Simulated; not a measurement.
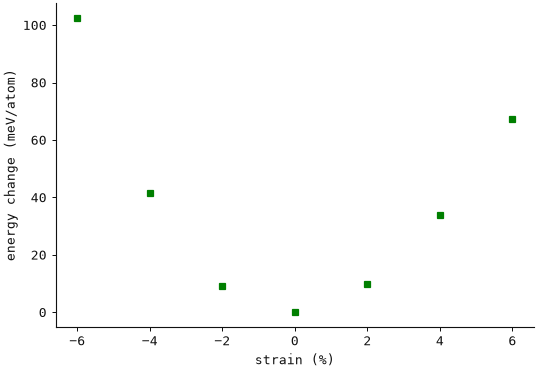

The figure shows the energy change against strain for Cu, space group P6_3/mmc (No. 194).

Starting cell:
```
CELL_PARAMETERS angstrom
2.53050 0.00000 0.00000
-1.26525 2.19148 0.00000
0.00000 0.00000 4.12986
ATOMIC_POSITIONS crystal
Cu 0.33333 0.66667 0.25000
Cu 0.66667 0.33333 0.75000
```

How it was computed, with an electronic-structure code: energy, stress and cell of a relaxed crystal along a series of strains, atoms and what the cell freedom names relaxed within the symmetry; stress is positive in compression; plane waves with PAW datasets, Γ-centred k mesh; energies extrapolated to zero smearing. Level: r2SCAN, no spin polarisation.

- wave cutoff: 500 eV
- k mesh: 24×24×12
- occupations: Gaussian
- smearing width: 0.1 eV
- strain kind: biaxial in the ab plane
- cell freedom: length and tilt of c free

From this curve and the settings, what does the calculation give for the volume change, c/a and stress xx at the same points?

The volume change rises from −7.61 % at strain −6 % to 7.77 % at 6 %. The c/a falls from 1.8154 at strain −6 % to 1.4767 at 6 %. The stress xx falls from 27.45 GPa at strain −6 % to −12.69 GPa at 6 %, and changes sign near 0 %.

| strain (%) | volume change (%) | c/a | stress xx (GPa) |
| --- | --- | --- | --- |
| −6 | −7.61 | 1.8154 | 27.45 |
| −4 | −5.15 | 1.7497 | 16.17 |
| −2 | −2.52 | 1.6903 | 6.93 |
| 0 | 0.00 | 1.6320 | −0.27 |
| 2 | 2.86 | 1.5819 | −6.09 |
| 4 | 5.46 | 1.5300 | −10.24 |
| 6 | 7.77 | 1.4767 | −12.69 |

Caveats: given cell holds a small stress on this mesh.

Wall times with 2 atoms in the input: r2SCAN single point, 23 s on one thread of Arm Neoverse V2; r2SCAN cell relaxation (6 runs), 2.8 to 4.3 min each on one thread of Arm Neoverse N1. Launch command: `dft run input.yaml --threads 1 --pin off --max-ram 2560MiB --backend cpu --events-out ev --progress --plain --runs-dir out`. Each time covers all that its run computed. The hosts were shared, so the times are rough. The program was a development build.
